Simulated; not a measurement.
**ZnS: 5 runs along one coordinate**

System: ZnS (4 atoms in the cell).
Method: DFT PBE, scalar-relativistic, plane waves, PAW, no spin polarisation.

The 5 runs differ only in the geometry, by a strain of the cell at fixed fractional positions. Against run 3, the strain is εxx = −0.01 η, εxz = η and εzz = −0.01 η. The structure derives from an entry of the Crystallography Open Database.

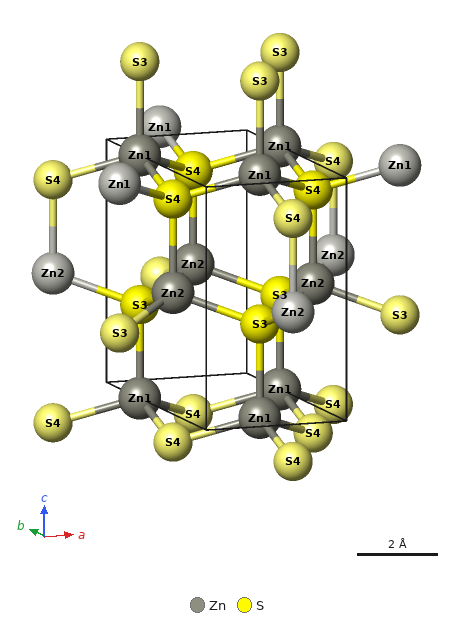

Figure 1. The structure of run 3 (ball-and-stick view of the cell 2 times as large as that of the calculation, set on its symmetry axes, seen slightly off an axis; neighbours outside the cell are drawn fainter; atoms are numbered from 1 in the order of the input). An atom can appear more than once, as a periodic image.

## Input of run 3
```yaml
crystal:
  lattice:
    - [3.8109987816, 0.0, 0.0285824909]
    - [-1.9054993908, 3.3004217586, -0.0142912454]
    - [0.046755, 0.0, 6.234]
  atoms:
    - { symbol: Zn, position: [0.3333333333, 0.6666666667, 0.0] }
    - { symbol: Zn, position: [0.6666666667, 0.3333333333, 0.5] }
    - { symbol: S, position: [0.3333333333, 0.6666666667, 0.385] }
    - { symbol: S, position: [0.6666666667, 0.3333333333, 0.885] }
basis:
  ecutwfc: 420
kpoints:
  mp_grid: { grid: [12, 12, 6] }
hamiltonian:
  xc: pbe
scf:
  occupations: { method: gaussian, width: 0.05 }
output:
  forces: true
  stress: true
  eigenvalues: true
```

Command:
```bash
dft run input.yaml --threads 1 --pin off --max-ram 2560MiB --backend cpu --events-out ev --progress --plain --runs-dir out
```

Run 4 differs from it as follows:
```diff
-    - [3.8109987816, 0.0, 0.0285824909]
-    - [-1.9054993908, 3.3004217586, -0.0142912454]
-    - [0.046755, 0.0, 6.234]
+    - [3.8109987816, 0.0, 0.0857474726]
+    - [-1.9054993908, 3.3004217586, -0.0428737363]
+    - [0.140265, 0.0, 6.234]
```

## Results, with one run withheld

```csv
run,strain parameter η (%),"free energy per atom, from the lowest run given (meV)",pressure (GPa),gap on the mesh (eV)
1,−3.7502,7.71,2.45,2.13
2,−2.2501,1.54,2.36,2.19
3,0.0000,0.00,2.34,2.22
4,1.5001,?,?,?
5,1.8751,5.78,2.42,2.14
```

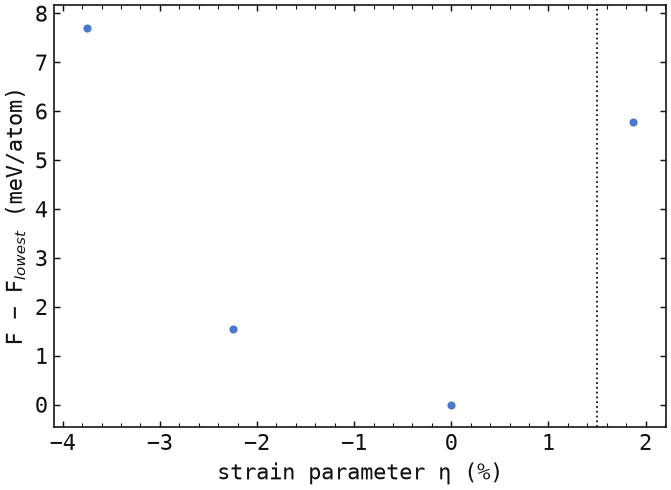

Figure 2. Free energy per atom of the runs given; the dotted line marks run 4.

Fit the runs given and predict run 4.

A quadratic polynomial in the coordinate, fitted to the 4 runs given, misses them by under 0.01 meV per atom. With x = η + 1.0313, it reads F = −0.44256 − 0.51422 x + 0.91362 x² (meV per atom). At run 4 it gives 4.11 meV per atom, and the run itself gives 4.11. The fit has its minimum at η = −0.7499 %. The gap on the mesh lies between 2.13 eV (run 1) and 2.22 eV (run 3); run 4 has 2.16 eV. These are gaps of this functional on this mesh, which can miss the band edges; they aren't the measured gap.

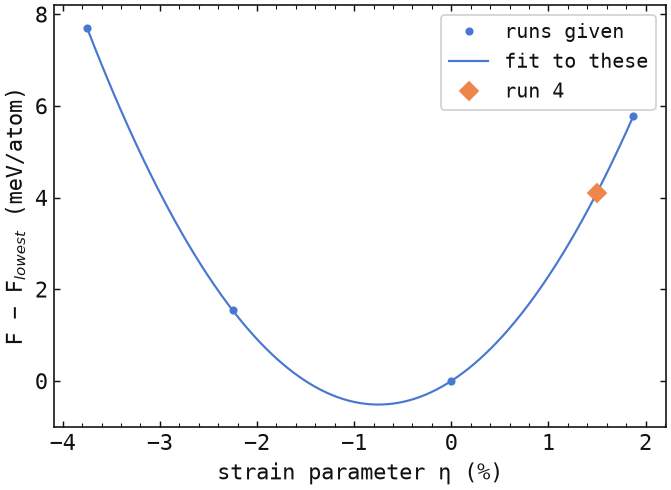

Figure 3. The fit and the withheld run.

## Output, shortened to warnings, some set-up lines, iterations and results (run 4)
```
Basis set: ecut = 420 eV, 1533 PW (Γ), exchange–correlation on 54×54×90 points (8 copies of the dense FFT grid, shifted against one another)
Symmetry: 2 space group operations
k-points: 242 of 864 (time reversal used)
Initial density: superposition of atomic densities (neutral atoms: chi_scale 0, normalization atom), corrected by the library's trained network
[...]
SCF iter   1: F=—  HF=-8445.401903 eV  |F-HF|=—  |Δ(HF+E_count)|=         —  Δρ=5.21e-4  dr2=1.85e-4  ethr=1.77e-3  ⟨swp⟩=5.8  Hψ=25306  notcnv=0
SCF iter   2: F=—  HF=-8445.402211 eV  |F-HF|=—  |Δ(HF+E_count)|=   3.08e-4  Δρ=4.28e-4  dr2=1.13e-4  ethr=5.13e-7  ⟨swp⟩=2.7  Hψ=12536  notcnv=0
SCF iter   3: F=—  HF=-8445.402301 eV  |F-HF|=—  |Δ(HF+E_count)|=   8.98e-5  Δρ=1.76e-4  dr2=1.48e-5  ethr=3.14e-7  ⟨swp⟩=2.0  Hψ=9426  notcnv=0
SCF iter   4: F=—  HF=-8445.402236 eV  |F-HF|=—  |Δ(HF+E_count)|=   6.47e-5  Δρ=7.91e-5  dr2=5.42e-6  ethr=4.12e-8  ⟨swp⟩=2.0  Hψ=9495  notcnv=0
SCF iter   5: F=—  HF=-8445.402236 eV  |F-HF|=—  |Δ(HF+E_count)|=   3.99e-7  Δρ=3.29e-5  dr2=7.44e-7  ethr=1.51e-8  ⟨swp⟩=2.9  Hψ=9388  notcnv=0
SCF iter   6: F=-8445.402236 eV  HF=-8445.402236 eV  |F-HF|=3.56e-8  |Δ(HF+E_count)|=   4.18e-7  Δρ=1.02e-5  dr2=6.40e-8  ethr=2.78e-10  ⟨swp⟩=3.0  Hψ=22575  notcnv=0
SCF 1 converged in 6 iterations: F = -8445.402236 eV  dr2 = 6.40e-8
SCF converged after 6 iterations
Free energy (F): -8445.402236 eV
Harris-Foulkes:  -8445.402236 eV  (|F-HF|=3.56e-8)
Internal energy: -8445.402236 eV  (E = F + TS)
E sigma→0 (E₀):  -8445.402236 eV
Fermi energy:    7.030333 eV
--- Per-component energies (eV) ---
  E_band       = 12.478575
  E_kinetic    = 477.264851
  E_local      = -4080.424936  (includes V_loc(G=0)·N_el)
  E_nonlocal   = 1285.441061
  E_hartree    = 1707.067426
  E_xc         = -469.105561
  E_vxc        = -279.512847  (∫ρ·V_xc dr)
  E_paw        = -4856.930240  (= ΣΔE_a)
  E_vpaw       = -804.419112  (= ΣTr[D̂ρ^β])
  E_aug_tail   = -0.000734  (compensation charges beyond the density's cutoff)
  E_ewald      = -2508.714104
  E_smearing   = -0.000000  (= −TS)
  E_closure    = 0.000000  (closes the sum)
  Σ components = -8445.402236   (vs F -8445.402236, Δ=0.00e0)
--- Forces (eV/Å), atoms counted from 1 ---
  atom   1  Zn    -0.17708307     0.01410724     0.32021479
  atom   2  Zn    -0.17708307    -0.01410724     0.32021479
  atom   3  S      0.17709088     0.01875238    -0.32022177
  atom   4  S      0.17709088    -0.01875238    -0.32022177
  max |Σ_I F_I| component: 1.56e-5 eV/Å
--- Stress (GPa, compression-positive) ---
        3.095227       0.000000      -1.633401
        0.000000       3.048685       0.000000
       -1.633402       0.000000       1.054062
  P = ⅓ Tr σ = 2.3993 GPa (23.993 kbar)
```

Time and hardware: 5 timed runs behind this (PBE single point; inputs of 4 atoms) took 27 to 29 s of wall time each (median 28 s), on one thread of Arm Neoverse V2. The hosts were shared with other jobs. The program was a development build.
